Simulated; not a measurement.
Consider GaSb (slab).

Input

```
crystal:
  lattice:
    - [4.3212908978, 0.0, 0.0]
    - [-2.1606454489, 3.7423476946, 0.0]
    - [0.0, 0.0, 24.9387182973]
  atoms:
    - { symbol: Sb, position: [0.0, 0.0, 0.3408354791] }
    - { symbol: Ga, position: [0.3333333333, 0.6666666667, 0.3762053727] }
    - { symbol: Sb, position: [0.3333333333, 0.6666666667, 0.4823150532] }
    - { symbol: Ga, position: [0.6666666667, 0.3333333333, 0.5176849468] }
    - { symbol: Sb, position: [0.6666666667, 0.3333333333, 0.6237946273] }
    - { symbol: Ga, position: [0.0, 0.0, 0.6591645209] }
basis:
  ecutwfc: 420
kpoints:
  mp_grid: { grid: [9, 9, 1] }
hamiltonian:
  xc: pbesol
scf:
  occupations: { method: gaussian, width: 0.1 }
output:
  forces: true
  eigenvalues: true
  write_density: true
  write_potential: true
  elf: true
  volumetric_format: npy
relax:
  adjacent_minimum: "off"
  f_tol: 0.03
  max_steps: 70
  constraints: [{ sites: [0, 1, 2] }]
efield:
  axis: 3
  dipole_correction: true
  ramp_width: 0.04
```

Run with:

```sh
dft run input.yaml --threads 2 --pin off --max-ram 5120MiB --backend cpu --events-out ev --progress --plain --runs-dir out
```

The fields are those of the run's last geometry, not of the input's.

Relaxed with some atoms or directions held in place (force components of up to 0.4 eV/Å remain).

Method: DFT PBEsol, scalar-relativistic, plane waves, PAW.

### Predict the valence pseudo-density and electron localisation function between the atoms.

Ga–Sb (2.75 Å): ρ is about 0.34 e/Å³ halfway, with its minimum of 0.31 e/Å³ about 1.1 Å from Ga; the ELF peaks at about 0.65 between the atoms.

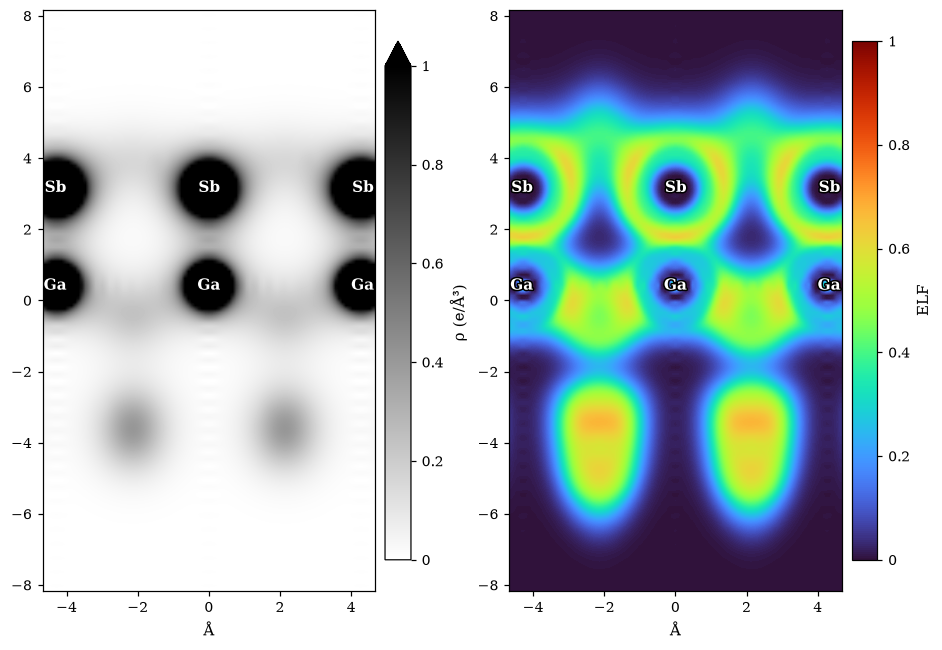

Computed valence pseudo-density and electron localisation function on the (100) plane of the calculation cell, a cut from vacuum to vacuum, in this order. 

The density is the valence pseudo-density of a PAW calculation; it isn't the true density close to the nuclei.

Cost: a run of the PBEsol relaxation behind this (6 atoms in its input) needed 75 s (wall time) on 2 threads of Arm Neoverse V1, with a peak memory of 0.65 GiB. The host was shared with other jobs. The program was a development build.
